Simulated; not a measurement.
# Ga (I4/mmm): a series of runs, part 2 of 2

The steps go on from the part before.

## 4. Relaxation of cell and atoms, PBEsol, target pressure 30 GPa, at which the enthalpy is minimised

Input file input.yaml:

```yaml
crystal:
  lattice:
    - [-1.3843987196, 1.3843987196, 2.3112238365]
    - [1.3843987196, -1.3843987196, 2.3112238365]
    - [1.3843987196, 1.3843987196, -2.3112238365]
  atoms:
    - { symbol: Ga, position: [0.0, 0.0, 0.0] }
hamiltonian:
  xc: pbesol
  pseudopotentials: { kind: paw }
kpoints:
  mp_grid: { grid: [13, 13, 13] }
scf:
  occupations: { method: fermi_dirac, width: 0.05 }
output:
  forces: true
  stress: true
  eigenvalues: true
  write_density: true
  write_potential: true
  elf: true
  volumetric_format: npy
relax:
  f_tol: 0.01
  max_steps: 40
  cell: { stress_tol: 0.05, p_target: 30.0 }
```

Potentials or basis: built-in PAW.

The run is started by

```
$ dft run input.yaml --threads 2 --pin off --max-ram 5632MiB --backend cpu --events-out ev --progress --plain --runs-dir out
```

The program printed:

```text
Warning: RAYON_NUM_THREADS=2 ignored (pool sized by the plan → 2); use --threads N
Engine: dft, aarch64-unknown-linux-gnu
Pseudopotentials: kind: paw
Pseudopotential: Ga, paw, valence charge 13, recommended cutoff 420 eV (normal), Ga.paw
Functional definition: PBEsol
  exchange = pbesol_x
  correlation = pbesol_c
Crystal: 1 atoms, lattice volume = 17.718 Å³
Basis set: ecut = 420 eV, 331 PW (Γ), exchange–correlation on 48×48×48 points (8 copies of the dense FFT grid, shifted against one another)
Bands: 11, of which v1, the nominal top of the filled ones, is band 7 counted from 1 (6 counted from 0)
Symmetry: 16 space group operations
Space group: I4/mmm (ITA 139), of the structure as read, at distance tolerance 2.6e-5 Å
k-points: 196 of 2197
Non-local potential: Ga, projectors of the file, l = 0: 2, l = 1: 2, l = 2: 3, l = 3: 1
PAW form: soft (Blöchl's): semilocal exchange-correlation on the pseudo side does not see the compensation charge
PAW frozen core: Ga, regenerated for the run's functional, and the local potential with it (the file was generated under x = pbe(κ = 0.804, μ = 0.2195149727645171), c = pbe(β = 0.06672455060314922))
PAW one-centre angular grid: Ga, 590 points (default); XC on 64 Gauss nodes
Initial density: superposition of atomic densities (neutral atoms: chi_scale 0, normalization atom), corrected by the library's trained network
Initial wavefunctions: pseudopotential atomic-orbital guess
Functional: x = pbesol(κ = 0.804, μ = 0.12345679012345678), c = pbesol(β = 0.046)
SCF iter   1: F=—  HF=-3743.188117 eV  |F-HF|=—  |Δ(HF+E_count)|=         —  Δρ=1.73e-3  dr2=4.23e-4  ethr=1.77e-3  ⟨swp⟩=5.2  Hψ=12841  notcnv=0
preconditioner: auto → none  [metal: Δε(μ)=0.060 eV  Ē_g=21.924 eV  σ=0.050 eV  W_gap=0.29  n_scr=0 (ndim 8)  ℏωp=31.8 eV  f_vac=0.000  D(μ)=0.33/eV (n_scr^D=0)]
SCF iter   2: F=—  HF=-3743.187550 eV  |F-HF|=—  |Δ(HF+E_count)|=   5.68e-4  Δρ=4.67e-4  dr2=2.73e-5  ethr=3.26e-6  ⟨swp⟩=2.0  Hψ=5159  notcnv=0  defer=7
SCF iter   3: F=—  HF=-3743.187555 eV  |F-HF|=—  |Δ(HF+E_count)|=   5.11e-6  Δρ=2.23e-4  dr2=5.75e-6  ethr=2.10e-7  ⟨swp⟩=1.0  Hψ=2079  notcnv=0  defer=7
iter 4 did not close the SCF: its close was put off for the readings that it lacked (scf_convergence_deferred on its scf_iter line)
SCF iter   4: F=-3743.187558 eV  HF=-3743.187558 eV  |F-HF|=3.03e-8  |Δ(HF+E_count)|=   2.94e-6  Δρ=1.45e-5  dr2=2.86e-8  ethr=4.42e-8  ⟨swp⟩=2.0  Hψ=2344  notcnv=0  defer=7
iter 5 did not close the SCF: its close was put off for the readings that it lacked (scf_convergence_deferred on its scf_iter line)
SCF iter   5: F=-3743.187558 eV  HF=-3743.187558 eV  |F-HF|=1.68e-8  |Δ(HF+E_count)|=   2.52e-9  Δρ=9.95e-6  dr2=8.98e-9  ethr=2.20e-10  ⟨swp⟩=2.0  Hψ=3351  notcnv=0  defer=7
SCF iter   6: F=-3743.187558 eV  HF=-3743.187558 eV  |F-HF|=2.02e-9  |Δ(HF+E_count)|=   5.58e-9  Δρ=3.45e-6  dr2=1.10e-9  ethr=6.91e-11  ⟨swp⟩=5.6  Hψ=10880  notcnv=0
SCF 1 converged in 6 iterations: F = -3743.187558 eV  dr2 = 1.10e-9
relax step   1: F+E_penalty+E_count = -3743.18755763 eV  Δ(F+E_penalty+E_count) = +0.000e0 eV  max|allowed force component| = 0.000e0 eV/Å  Δτ_max = 0.0000 Å  P = -0.317 GPa  Ω = 17.718 Å³  (6 SCF iters, dr2 threshold 1.00e-7 eV, accepted)
[... 63 lines left out ...]
SCF converged after 6 iterations
Free energy (F): -3742.896872 eV
Harris-Foulkes:  -3742.896872 eV  (|F-HF|=9.09e-13)
Internal energy: -3742.896279 eV  (E = F + TS)
E sigma→0 (E₀):  -3742.896576 eV
Entropy (-TS):   -0.000593 eV (-0.593 meV/atom)
Fermi energy:    14.910725 eV
--- Per-component energies (eV) ---
  E_band       = 23.438946
  E_kinetic    = 119.258422
  E_local      = -1540.409865  (includes V_loc(G=0)·N_el)
  E_nonlocal   = 423.860490
  E_hartree    = 743.808030
  E_xc         = -71.282724
  E_vxc        = -61.555393  (∫ρ·V_xc dr)
  E_paw        = -1946.097810  (= ΣΔE_a)
  E_vpaw       = -405.330667  (= ΣTr[D̂ρ^β])
  E_aug_tail   = -0.000103  (compensation charges beyond the density's cutoff)
  E_ewald      = -1472.895697
  E_core_change = 0.862978  (= ΣΔE_core)
  E_smearing   = -0.000593  (= −TS)
  E_closure    = -0.000000  (closes the sum)
  Σ components = -3742.896872   (vs F -3742.896872, Δ=0.00e0)
--- Forces (eV/Å), atoms counted from 1 ---
  atom   1  Ga     0.00000000    -0.00000000     0.00000000
  max |Σ_I F_I| component: 2.47e-32 eV/Å
--- Stress (GPa, compression-positive) ---
       29.963848       0.000000       0.000000
        0.000000      29.963848       0.000000
        0.000000      -0.000000      29.976207
  P = ⅓ Tr σ = 29.9680 GPa (299.680 kbar)
--- Band table (eV; the first three rows and the last of 196) ---
  k-point 0: bands = ["-0.7564", "-0.4948", "-0.4948", "-0.4585", "-0.1969", "0.8108", "31.0480", "31.0480", "31.3551", "32.7016", "33.6436"]
  k-point 1: bands = ["-0.7154", "-0.5210", "-0.4779", "-0.4434", "-0.2209", "1.0900", "28.7856", "29.2861", "30.1764", "30.5322", "35.9143"]
  k-point 2: bands = ["-0.5983", "-0.5934", "-0.4291", "-0.4289", "-0.2827", "1.9483", "25.9963", "26.6125", "28.2657", "28.5136", "34.1632"]
  k-point 195: bands = ["-1.0127", "-0.9127", "-0.0979", "-0.0973", "-0.0684", "9.8713", "11.0325", "20.7609", "22.8106", "26.6951", "29.2969"]
--- Relaxed structure (6 steps of the walk, 6 accepted, 1 SCFs on fresh bases) ---
  F+E_penalty+E_count = -3742.89687206 eV   max|allowed force component| = 0.000e0 eV/Å   (the final SCF, on the basis selected at the relaxed cell)
  cell:  # Å, volume = 13.5659 Å³
    - [-1.2842099492208496, 1.2842099492208496, 2.05643902545436]
    - [1.2842099492208496, -1.2842099492208496, 2.05643902545436]
    - [1.2842099492208496, 1.2842099492208496, -2.05643902545436]
  atoms:
    - { symbol: Ga, position: [0.0, 0.0, 0.0] }
```

rho_z.tsv:

```text
# z_ang	rho[e/angstrom^3]
# format = dft-planar-average/11
# lattice	-1.284209949	1.284209949	2.056439025
# lattice	1.284209949	-1.284209949	2.056439025
# lattice	1.284209949	1.284209949	-2.056439025
# sites	1
# site	31	0.000000000	0.000000000	0.000000000
0.000000	2.382583e0
0.137180	2.210758e0
0.274360	1.782341e0
0.411540	1.286155e0
0.548720	8.769525e-1
0.685900	6.076663e-1
[... 12 lines left out ...]
2.469239	1.782341e0
2.606418	2.210758e0
```

Wall time 8.6 s (2 threads of Arm Neoverse V2, shared host); peak memory 0.33 GiB.

What came out:

```yaml
Free_energy: -3742.8969 eV
Relaxed_volume: 13.57 Å³/atom
Relaxed_cell: a = 2.744 Å, b = 2.744 Å, c = 2.744 Å, α = 124.18°, β = 124.18°, γ = 82.90°
Space_group_after_relaxing: I4/mmm (No. 139)
Energy_change_on_relaxing_the_enthalpy_is_what_falls: +290.7 meV/atom
Ionic_steps: 7
Pressure_after_relaxing: 30.0 GPa
Band_gap_on_the_k_mesh: none (metal or under the smearing width)
```

Step by step:
```
step  energy change (eV)  largest force (eV/Å)  volume (Å³)
   1              0.0000                0.0000        17.72
   2              0.0696                0.0000        15.40
   3              0.2712                0.0000        13.68
   4              0.3023                0.0000        13.50
   5              0.2885                0.0000        13.57
   6              0.2896                0.0000        13.57
   7              0.2907                0.0000        13.57
```

Final structure:
```xyz
1
Lattice="-1.2842 1.2842 2.0564 1.2842 -1.2842 2.0564 1.2842 1.2842 -2.0564" Properties=species:S:1:pos:R:3 pbc="T T T"
Ga    0.0000    0.0000    0.0000
```

The maps below are laid out on the conventional cell.

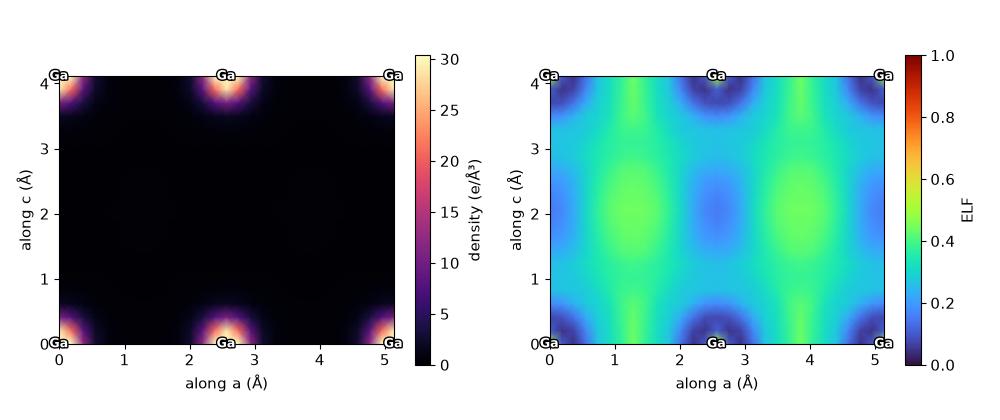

Density (left) and ELF (right) in the ac plane at y = 0.000 (fractional), which holds Ga. Only atoms in the plane are labelled; the density scale stops at 30.37 e/Å³. Both are smooth pseudo-fields of the valence electrons: close to the nuclei they are not physical.

Caveat: the volume moved by over 15 % within the run, which can make the end points rough; the plane-wave basis is chosen anew once the cell has moved, so the energies of steps on either side of that aren't comparable.

## 5. Overview

| cell | target pressure (GPa) | gap on the mesh (eV) | pressure (GPa) |
| --- | --- | --- | --- |
| relaxed to 10 GPa | 10 | none | 10.0 |
| relaxed to 20 GPa | 20 | none | 20.0 |
| relaxed to 30 GPa | 30 | none | 30.0 |

Alike in all rows: task relaxation of cell and atoms; level PBEsol; potentials or basis built-in PAW; no spin polarisation; k mesh 13 × 13 × 13; cutoff (eV) 420; smearing fermi-dirac 0.05 eV.

Caveats: the plane-wave basis is chosen anew once the cell has moved, so the energies of steps on either side of that aren't comparable; the volume moved by over 15 % within the run, which can make the end points rough (some runs).

Absolute energies hang on the potentials; compare differences alone.
